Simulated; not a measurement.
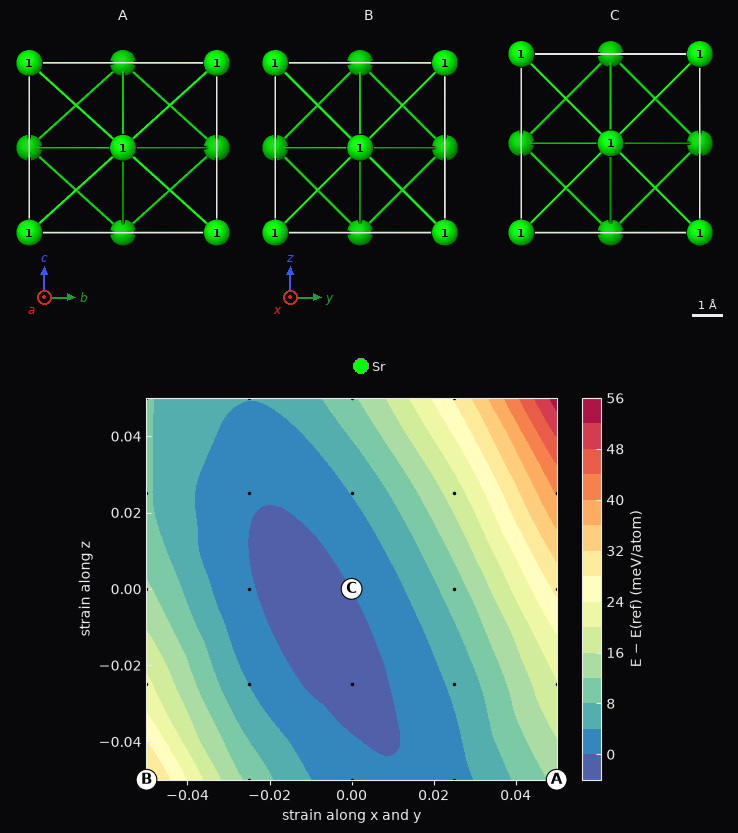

Energy scan for crystalline Sr (Fm-3m), in which the cell is strained equally along x and y and separately along z, with the atoms kept at their fractional coordinates. x, y and z are the Cartesian axes of the input. The map is interpolated between the computed points (dots). The lettered frames are marked on it. The picture is a ball-and-stick view of the conventional cell (4 times the calculation's cell), seen along the a axis. Lengths and directions refer to the drawn axes.

Theory: DFT PBE, scalar-relativistic, plane waves, PAW. (plane-wave cutoff 420 eV; k-point mesh 14 × 14 × 14; occupations gaussian; smearing width 0.15 eV; no spin polarisation). Energies (free energies at the smearing named) are counted from the cell as listed in its source, which wasn't relaxed.

**Describe the energy landscape.**

In pairs of (strain along x and y; strain along z): the lowest computed point lies at (0.000, −0.025) (−1.0 meV/atom), the highest at (0.050, 0.050) (53.8 meV/atom). The valley is tilted: raising the in-plane strain is made harder by raising the strain along z. Over the ranges scanned the energy rises more along the first axis, the in-plane strain. The pressure runs from −1.5 GPa at (0.050, 0.050) to 1.9 GPa at (−0.050, −0.050). The frames lie at A (0.050, −0.050): 12.8 meV/atom, B (−0.050, −0.050): 33.4 meV/atom, C (0.000, 0.000): 0.0 meV/atom.

Cost: 25 of the runs behind this (PBE single point) took 2.4 to 9.9 s of wall time each (median 6.1 s), on one thread of Arm Neoverse V1. Launch command: `dft run input.yaml --threads 1 --pin off --max-ram 2560MiB --backend cpu --events-out ev --progress --plain --runs-dir out`. The hosts were shared, and the program was a development build.
